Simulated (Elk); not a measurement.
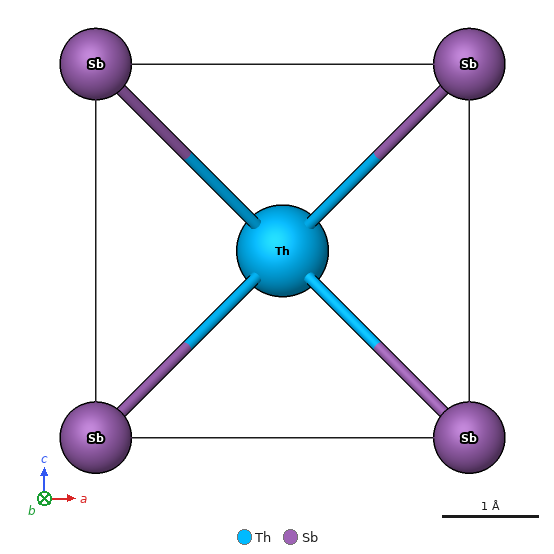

Ball-and-stick drawing of the structure, looking along the b axis. The conventional unit cell is drawn as a box.

The box has a = 3.925 Å, b = 3.925 Å, c = 3.925 Å, α = 90.00°, β = 90.00°, γ = 90.00°.

The bonds drawn are Sb–Th up to 4.28 Å (cut-off distances).

The composition is ThSb.

Q: Give the coordination environment of Th.

A: Each Th has eight Sb in a cubic arrangement at about 3.4 Å.

Q: What extended units do the bonds make?

A: The bonds build a three-dimensional framework.

It goes back to a structure listed in the Materials Project. The cell was then strained or its atoms displaced on purpose. An electronic-structure calculation with Elk was run on it.

Run time: a run of the Elk calculation behind this (2 atoms in its input) needed 33 s on one thread (processor not recorded).
